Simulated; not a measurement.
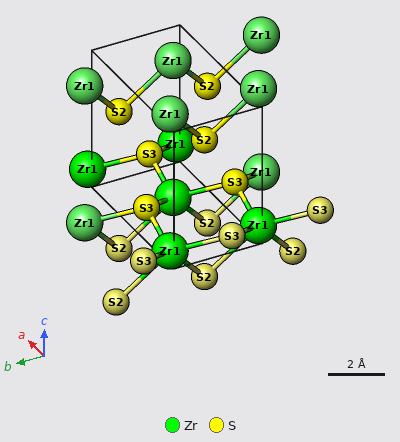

**Figure 1.** The input geometry (ball-and-stick view of the cell 2 times as large as that of the calculation, set on its symmetry axes, seen at an oblique angle; neighbours outside the cell are drawn fainter; atoms are numbered from 1 in the order of the input). Near neighbours in the crystal (not all of them lie inside the picture): Zr has 5 S at 1.99 to 2.84 Å; S has 2 Zr at 2.84 Å; S has 3 Zr at 1.99 to 2.42 Å.

## Single-point calculation, with input and output: ZrS2

- system: ZrS2 (Cm, 3 atoms in the cell)
- method: DFT, PBE, dispersion d3bj, plane waves, PAW, no spin polarisation

The structure derives from an entry of the Crystallography Open Database. Some settings of this run were made unusual or wrong on purpose. Figures and captions count atoms from 1; the log counts them from 0 in places.

**Input**
```yaml
crystal:
  lattice:
    - [3.6299990406, 0.0, 0.0]
    - [-1.8149995203, 3.1436713848, 0.0]
    - [0.0, 0.0, 5.85]
  atoms:
    - { symbol: Zr, position: [-0.0477149109, -0.0954298218, -0.1025641026] }
    - { symbol: S, position: [0.3333333333, 0.6666666667, 0.2492] }
    - { symbol: S, position: [0.6666666667, 0.3333333333, 0.7508] }
basis:
  ecutwfc: 420
  ecutrho_ratio: 1
kpoints:
  mp_grid: { grid: [12, 12, 6] }
hamiltonian:
  xc: pbe
  dispersion: d3bj
scf:
  occupations: { method: gaussian, width: 0.05 }
  max_iter: 50
output:
  forces: true
  eigenvalues: true
  stress: true
```

Launch command:
```bash
dft run input.yaml --threads 1 --pin off --max-ram 2560MiB --backend cpu --events-out ev --progress --plain --runs-dir out
```

**Log**
```
Warning: basis.ecutrho_ratio = 1 (ecutrho = 420 eV) is below the records' recommended 1680 eV
settings of this run that can trade accuracy for cost: basis.ecutrho_ratio < 4. Do not mix this run's numbers with those of runs without the same settings; the input reference describes each key
Engine: dft, x86_64-unknown-linux-gnu
Pseudopotentials: kind: paw
Pseudopotential: Zr, paw, valence charge 12, recommended cutoff 420 eV (normal), Zr.paw
Pseudopotential: S, paw, valence charge 6, recommended cutoff 420 eV (normal), S.paw
Functional definition: PBE
  parameter kappa = 0.804
  parameter beta = 0.06672455060314922
  exchange = pbe_x(kappa = kappa, mu = beta*pi^2/3)
  correlation = pbe_c(beta = beta)
Crystal: 3 atoms, lattice volume = 66.757 Å³
Basis set: ecut = 420 eV, 1303 PW (Γ), exchange–correlation on 40×40×60 points (8 copies of the dense FFT grid, shifted against one another)
Bands: 16, of which v1, the nominal top of the filled ones, is band 12 counted from 1 (11 counted from 0)
Symmetry: 2 space group operations
Space group: Cm (ITA 8), of the structure as read, at distance tolerance 4.1e-5 Å
k-points: 242 of 864 (time reversal used)
Non-local potential: Zr, projectors of the file, l = 0: 3, l = 1: 2, l = 2: 2, l = 3: 2
Non-local potential: S, projectors of the file, l = 0: 2, l = 1: 2, l = 2: 2
PAW form: soft (Blöchl's): semilocal exchange-correlation on the pseudo side does not see the compensation charge
PAW one-centre angular grid: Zr, 590 points (default); XC on 64 Gauss nodes
PAW one-centre angular grid: S, 110 points (default); XC on 64 Gauss nodes
Initial density: superposition of atomic densities (neutral atoms: chi_scale 0, normalization atom), corrected by the library's trained network
Initial wavefunctions: pseudopotential atomic-orbital guess
Functional: x = pbe(κ = 0.804, μ = 0.2195149727645171), c = pbe(β = 0.06672455060314922)
SCF iter   1: F=—  HF=-5990.325172 eV  |F-HF|=—  |Δ(HF+E_count)|=         —  Δρ=5.47e-3  dr2=9.57e-3  ethr=1.77e-3  ⟨swp⟩=6.0  Hψ=20890  notcnv=0
preconditioner: auto → LDOS  [metal: Δε(μ)=0.022 eV  Ē_g=7.751 eV  σ=0.050 eV  W_gap=0.24  n_scr=22 (ndim 8)  ℏωp=18.2 eV  f_vac=0.010  D(μ)=0.73/eV (n_scr^D=2)  β→1.0]
SCF iter   2: F=—  HF=-5990.326971 eV  |F-HF|=—  |Δ(HF+E_count)|=   1.80e-3  Δρ=2.00e-3  dr2=4.20e-3  ethr=3.99e-5  ⟨swp⟩=2.0  Hψ=9680  notcnv=0
SCF iter   3: F=—  HF=-5990.326179 eV  |F-HF|=—  |Δ(HF+E_count)|=   7.93e-4  Δρ=9.17e-4  dr2=1.43e-3  ethr=1.75e-5  ⟨swp⟩=2.0  Hψ=7456  notcnv=0
SCF iter   4: F=—  HF=-5990.326022 eV  |F-HF|=—  |Δ(HF+E_count)|=   1.57e-4  Δρ=2.54e-4  dr2=3.75e-5  ethr=5.94e-6  ⟨swp⟩=2.1  Hψ=5120  notcnv=0
SCF iter   5: F=—  HF=-5990.326947 eV  |F-HF|=—  |Δ(HF+E_count)|=   9.25e-4  Δρ=1.16e-4  dr2=8.70e-6  ethr=1.56e-7  ⟨swp⟩=2.0  Hψ=6805  notcnv=0
SCF iter   6: F=—  HF=-5990.326947 eV  |F-HF|=—  |Δ(HF+E_count)|=   8.89e-8  Δρ=4.65e-5  dr2=6.03e-7  ethr=3.63e-8  ⟨swp⟩=2.0  Hψ=6778  notcnv=0
SCF iter   7: F=-5990.326947 eV  HF=-5990.326947 eV  |F-HF|=3.40e-8  |Δ(HF+E_count)|=   4.70e-7  Δρ=8.13e-6  dr2=5.31e-8  ethr=4.17e-10  ⟨swp⟩=6.3  Hψ=18789  notcnv=0
SCF 1 converged in 7 iterations: F = -5990.326947 eV  dr2 = 5.31e-8
  greatest PAW one-centre occupation: 0.987 electrons in one spin orbital (limit 2), on the Zr atom at site 0 (counted from 0), in its partial waves of l = 0
```

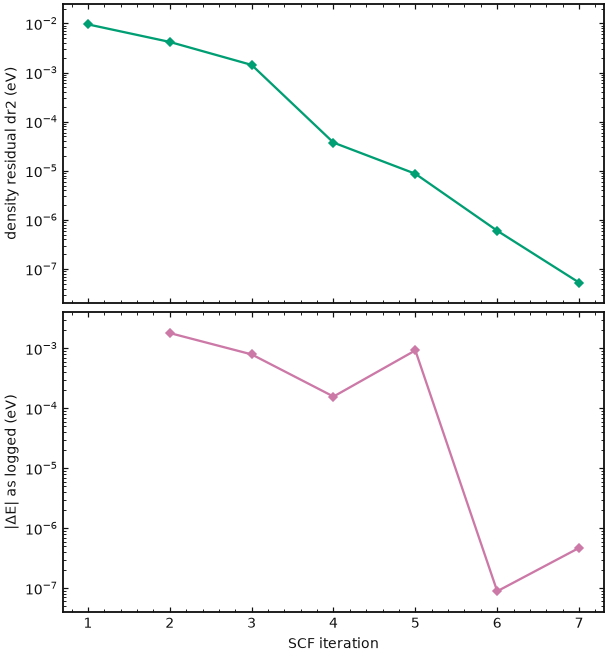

**Figure 2.** Convergence of the self-consistent field: density residual dr2 and size of the energy change against the SCF iteration. The residual falls at every step.

```
SCF converged after 7 iterations
Free energy (F): -5990.326947 eV
Harris-Foulkes:  -5990.326947 eV  (|F-HF|=3.40e-8)
Internal energy: -5990.326037 eV  (E = F + TS)
E sigma→0 (E₀):  -5990.326492 eV
Entropy (-TS):   -0.000911 eV (-0.304 meV/atom)
Fermi energy:    8.086211 eV
--- Per-component energies (eV) ---
  E_band       = -160.203746
  E_kinetic    = 558.470004
  E_local      = -1338.450277  (includes V_loc(G=0)·N_el)
  E_nonlocal   = 136.961483
  E_hartree    = 471.797926
  E_xc         = -359.545063
  E_vxc        = -370.341615  (∫ρ·V_xc dr)
  E_paw        = -4154.998966  (= ΣΔE_a)
  E_vpaw       = -90.431778  (= ΣTr[D̂ρ^β])
  E_aug_tail   = -0.008570  (compensation charges beyond the density's cutoff)
  E_ewald      = -1303.482905
  E_disp       = -1.069669  (pairwise vdW)
  E_smearing   = -0.000911  (= −TS)
  E_closure    = -0.000000  (closes the sum)
  Σ components = -5990.326947   (vs F -5990.326947, Δ=0.00e0)
--- Forces (eV/Å), atoms counted from 1 ---
  atom   1  Zr     0.00000000     8.53961002     9.83933076
  atom   2  S      0.00000000     0.17918387    -2.93775708
  atom   3  S      0.00000000    -8.71897690    -6.89866432
  max |Σ_I F_I| component: 2.91e-3 eV/Å
--- Stress (GPa, compression-positive) ---
        8.638785       0.000000       0.000000
        0.000000      50.854693      18.771968
        0.000000      18.771967       1.575145
  P = ⅓ Tr σ = 20.3562 GPa (203.562 kbar)
--- Band table (eV; the first three rows and the last of 242) ---
  k-point 0: bands = ["-41.2847", "-19.9353", "-19.3324", "-19.3201", "-6.2177", "-3.4694", "2.4409", "2.7228", "3.0461", "6.6058", "7.8320", "8.2164", "8.9414", "9.6401", "11.0632", "11.8947"]
  k-point 1: bands = ["-41.2846", "-19.9354", "-19.3326", "-19.3201", "-6.1989", "-3.5157", "2.5671", "2.7250", "3.0484", "6.4065", "7.7924", "8.1868", "8.9068", "9.6703", "11.0952", "12.0329"]
  k-point 2: bands = ["-41.2846", "-19.9355", "-19.3329", "-19.3201", "-6.1598", "-3.6080", "2.7294", "2.8493", "3.0541", "5.9860", "7.7184", "8.1440", "8.8434", "9.7227", "11.1232", "12.3273"]
  k-point 241: bands = ["-41.2574", "-20.0987", "-19.5846", "-19.3044", "-5.3625", "-3.0175", "2.1783", "3.3002", "3.7847", "5.6527", "6.1954", "6.6588", "8.7294", "10.0539", "10.6634", "12.1269"]
settings of this run that can trade accuracy for cost: basis.ecutrho_ratio < 4. Do not mix this run's numbers with those of runs without the same settings; the input reference describes each key
```

**Outcome**

```csv
quantity,value
outcome,converged
space group (tolerance 0.01 Å),Cm (8)
electrons treated,24
free energy,−5990.3269 eV
Fermi energy,8.086 eV
gap on the k-point mesh,none (metallic)
pressure,20.36 GPa
largest force (length of the vector),13.028 eV/Å
hardware,"1 thread of Intel Xeon @ 2.50GHz (Skylake/Cascade Lake), 189 GiB of memory available, shared host"
wall time,44 s
peak memory,0.56 GiB
```

**Diagnosis**

The input was spoiled on purpose: a density cutoff below the usual four times the waves' (`basis.ecutrho_ratio`). The density grid cannot represent the products of the waves. The program still converged; that alone doesn't make its numbers results for the intended system. The program warns: the cutoff is below the recommended one.
